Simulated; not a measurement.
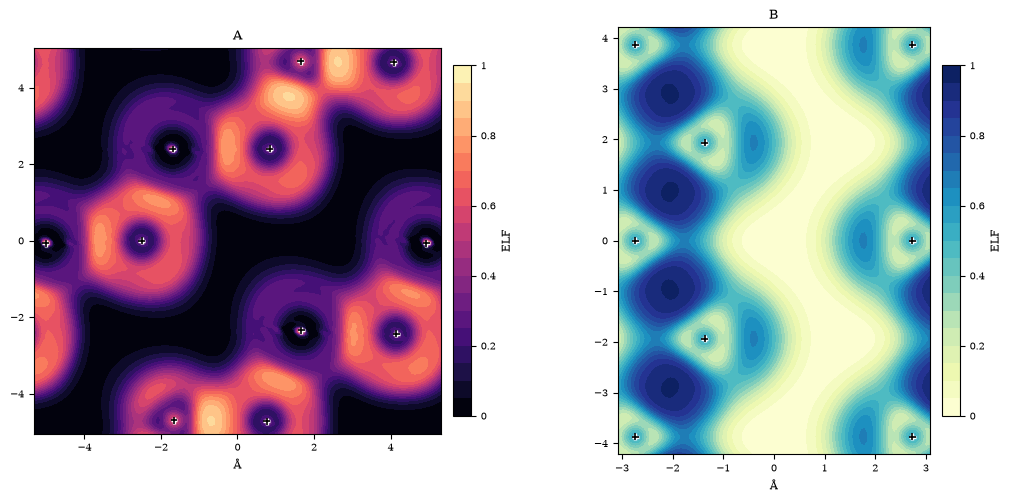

The electron localisation function of 2 systems, each on a plane through atoms (crosses mark nuclei in the plane).

Theory: DFT PBE, scalar-relativistic, plane waves, PAW.

System 1: Si, the (011) plane of the conventional cell. Space group Fd-3m.

```xyz
8
Lattice="5.4697 0.0000 0.0000 0.0000 5.4697 0.0000 0.0000 0.0000 5.4697" Properties=species:S:1:pos:R:3 pbc="T T T"
Si    1.3674    1.3674    1.3674
Si    4.1023    4.1023    1.3674
Si    4.1023    1.3674    4.1023
Si    1.3674    4.1023    4.1023
Si    0.0000    0.0000    0.0000
Si    2.7348    2.7348    0.0000
Si    2.7348    0.0000    2.7348
Si    0.0000    2.7348    2.7348
```

System 2: Ga14SiAs16 (cell with a defect), the (101̄) plane of the calculation cell. Spin-polarised.

```
CELL_PARAMETERS angstrom
-5.74538 -5.74538 5.74538
5.74538 -5.74538 -5.74538
5.74538 5.74538 5.74538
ATOMIC_POSITIONS crystal
Ga 0.00644 0.49860 0.49550
Ga 0.50204 0.25724 0.25034
Ga 0.25370 0.25449 0.50216
Ga 0.00043 0.24982 0.75525
Ga 0.75405 0.50281 0.75129
Ga 0.50114 0.50284 0.01232
Si 0.00595 0.75381 0.25035
Ga 0.74733 0.99730 0.25056
Ga 0.48904 0.99269 0.49343
Ga 0.25331 0.00197 0.74968
Ga 0.00194 0.00308 0.99852
Ga 0.76166 0.25347 0.00535
Ga 0.73918 0.74097 0.48854
Ga 0.49582 0.74528 0.74583
Ga 0.24608 0.74957 0.00735
As 0.23737 0.72851 0.25030
As 0.99946 0.74979 0.49171
As 0.47646 0.49656 0.25039
As 0.25171 0.49789 0.48476
As 0.00263 0.50058 0.74863
As 0.75046 0.75097 0.74779
As 0.49583 0.74776 0.00096
As 0.00018 0.99573 0.25028
As 0.75169 0.24971 0.25044
As 0.50172 0.25047 0.50054
As 0.25317 0.25357 0.75313
As 0.01813 0.26444 0.01677
As 0.75816 0.50844 0.00909
As 0.74520 0.99733 0.50005
As 0.50455 0.00247 0.75219
As 0.25150 0.00024 0.00023
```

> Match each panel to its system.

Panel A is system 2, Ga14SiAs16: the plane holds Ga, Si and As. Si–As (2.43 Å): the ELF peaks at about 0.90 between the atoms. Panel B is system 1, Si: the plane holds Si. Si–Si (2.37 Å): the ELF peaks at about 0.95 between the atoms, as expected for a shared electron pair.

Wall time of the runs: PBE cell relaxation (2 atoms), 1.9 s on 2 threads of AMD EPYC 7B13 (Zen 3); PBE relaxation (31 atoms), 6.3 min on 8 threads of Intel Xeon at 2.5 GHz (Skylake/Cascade Lake). Launch command of the longer: `dft run input.yaml --threads 8 --pin off --max-ram 22528MiB --backend cpu --events-out ev --progress --plain --runs-dir out`. Each time covers all that its run computed. The hosts were shared, and the program was a development build.
